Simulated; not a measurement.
A periodic structure is given below.

```cif
data_structure
_symmetry_space_group_name_H-M 'R -3 m :H'
_symmetry_Int_Tables_number 166
_cell_length_a 3.0391
_cell_length_b 3.0391
_cell_length_c 18.5900
_cell_angle_alpha 90.000
_cell_angle_beta 90.000
_cell_angle_gamma 120.000
_cell_volume 148.70
loop_
_atom_site_label
_atom_site_type_symbol
_atom_site_symmetry_multiplicity
_atom_site_Wyckoff_symbol
_atom_site_fract_x
_atom_site_fract_y
_atom_site_fract_z
_atom_site_occupancy
Fe1 Fe 3 b 0.33333 0.66667 0.16667 1
Ag1 Ag 3 a 0.00000 0.00000 0.00000 1
O1 O 6 c 0.00000 0.00000 0.11120 1
```

Q: Work out the structure from the coordinates.

A: It has the composition FeAgO2. The lattice is rhombohedral (trigonal R) and the space group R-3m (No. 166). It belongs to the family called delafossite (3R) type. It has 12 atoms to the cell (3 Fe, 3 Ag, 6 O). The polyhedra are FeO6 octahedra; they share edges. Each Fe has six O in a distorted octahedral arrangement at 2.04 Å. Around each Ag lie two O in a linear arrangement at 2.07 Å. Each O has three Fe and one Ag in a distorted tetrahedral arrangement (2.04 Å to Fe, 2.07 Å to Ag). Some metal-metal contacts may not be counted. The bonds build a three-dimensional framework.

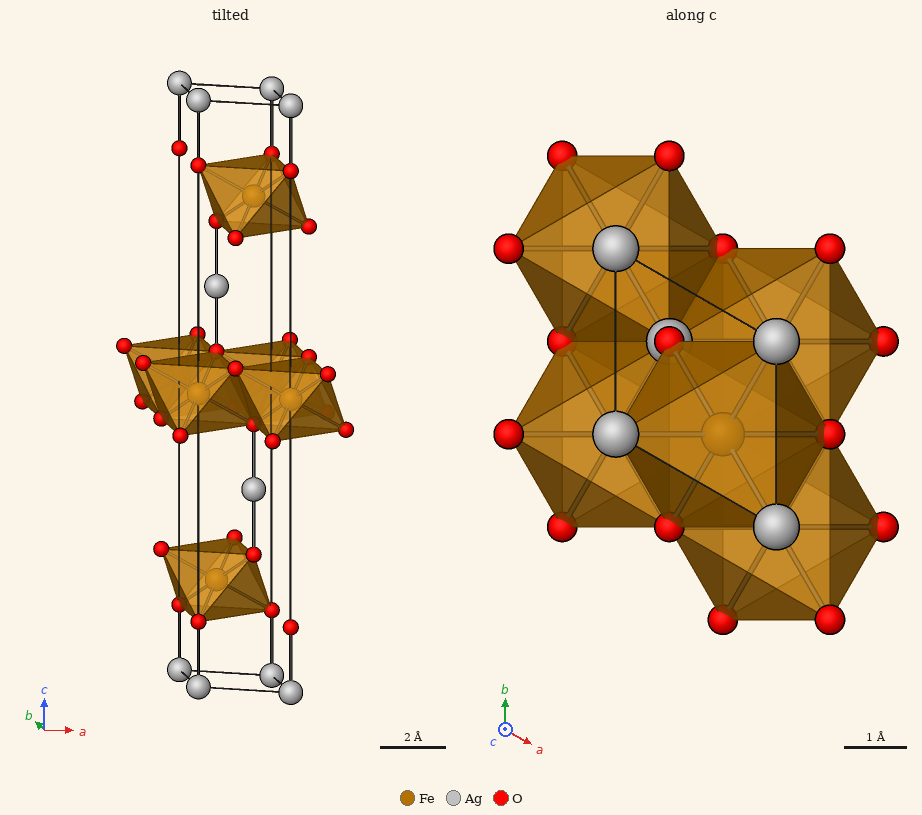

The figure gives a polyhedral picture of the atoms, viewed slightly off an axis and along the c axis. The wireframe shows the conventional unit cell. Some neighbours outside the box are added.

Its origin is a structure as deposited in the Crystallography Open Database. Earlier steps of the study may have refined or changed the cell and positions. It was set up as input for a calculation with the program.

Run time: the run behind this (4 atoms in its input) lasted 1.8 s of wall time on one thread (processor not recorded). The program was a development build.
